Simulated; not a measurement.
Ge (slab)

```
Ge
1.0
     3.99697    0.00000    0.00000
    -1.99848    3.46148    0.00000
     0.00000    0.00000   24.02271
Ge
10
Direct
  0.66667 0.33333 0.20814
  0.33333 0.66667 0.24269
  0.33333 0.66667 0.34543
  0.66667 0.33333 0.37998
  0.66667 0.33333 0.48273
  0.33333 0.66667 0.51727
  0.33333 0.66667 0.62002
  0.66667 0.33333 0.65457
  0.66667 0.33333 0.75731
  0.33333 0.66667 0.79186
```

Theory: DFT PBEsol, scalar-relativistic, plane waves, PAW.

Question: Predict the valence pseudo-density and electron localisation function between the atoms.

Answer: Ge–Ge (2.47 Å): ρ at the midpoint is about 0.45 e/Å³; the ELF peaks at about 0.70 between the atoms.

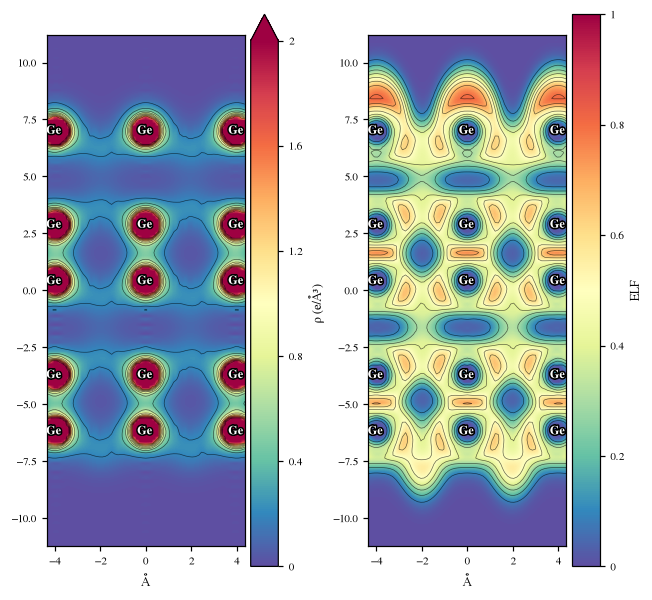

Computed valence pseudo-density and electron localisation function on the (100) plane of the calculation cell, a cut from vacuum to vacuum, in this order. 

In a PAW calculation such maps are meaningful between the atoms, not at the nuclei.

The PBEsol single point behind this (10 atoms in its input) took 46 s (wall time) on one thread of Intel Xeon Platinum 8175M (Skylake/Cascade Lake), with a peak memory of 0.67 GiB. The host was shared, so the time is rough. The program was a development build.
